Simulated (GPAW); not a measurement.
```
Zr Se
1.0
     3.79800    0.00000    0.00000
    -1.89900    3.28916    0.00000
     0.00000    0.00000    6.19200
Zr Se
1 2
Direct
  0.00000 0.00000 0.00000
  0.66667 0.33333 0.75000
  0.33333 0.66667 0.25000
```

Space group P-3m1; not relaxed (largest force 0.4 eV/Å).

Method: Kohn-Sham DFT of a periodic cell, BEEF-vdW, GPAW PAW data sets (gpaw-data 1.2.1) in GPAW 26.7.0.

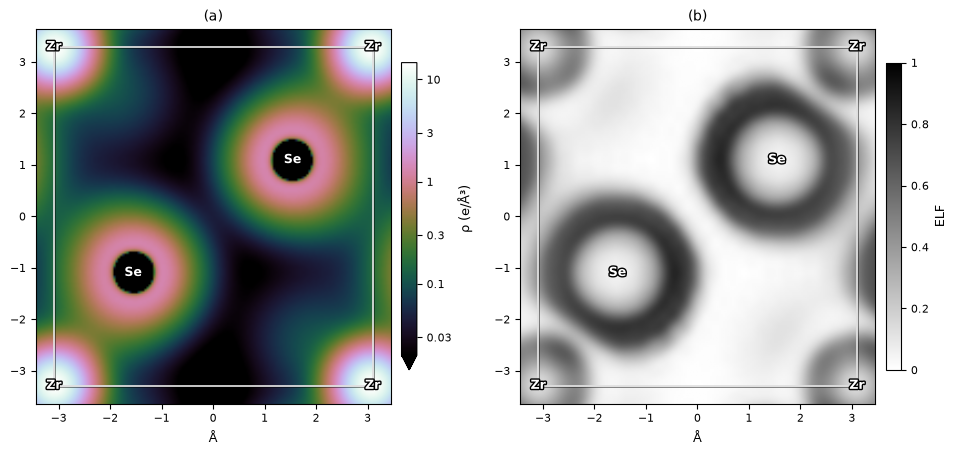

ZrSe$_{2}$. (a) valence pseudo-density; (b) ELF on the (110) plane of the conventional cell.

In a PAW calculation such maps are meaningful between the atoms, not at the nuclei.

**What do the fields say about this system?**

The plane passes through Zr and Se nuclei. Zr–Se (2.68 Å): ρ is about 0.4 e/Å³ halfway; the ELF is about 0.45 at the midpoint. Between the atoms the lowest density in this plane is 0.009 e/Å³. The features right at Zr lie inside the PAW spheres, where the map follows smoothed inner orbitals and isn't to be read closely.

**Does the calculation make it a metal, or give it a gap?**

It is gapped, with a Kohn–Sham gap of 0.51 eV on the k-point mesh, an upper bound to the gap of this method.

The GPAW run behind this (3 atoms in its input) needed 14 s on one thread of Arm Neoverse V1. The host was shared, so the time is rough.
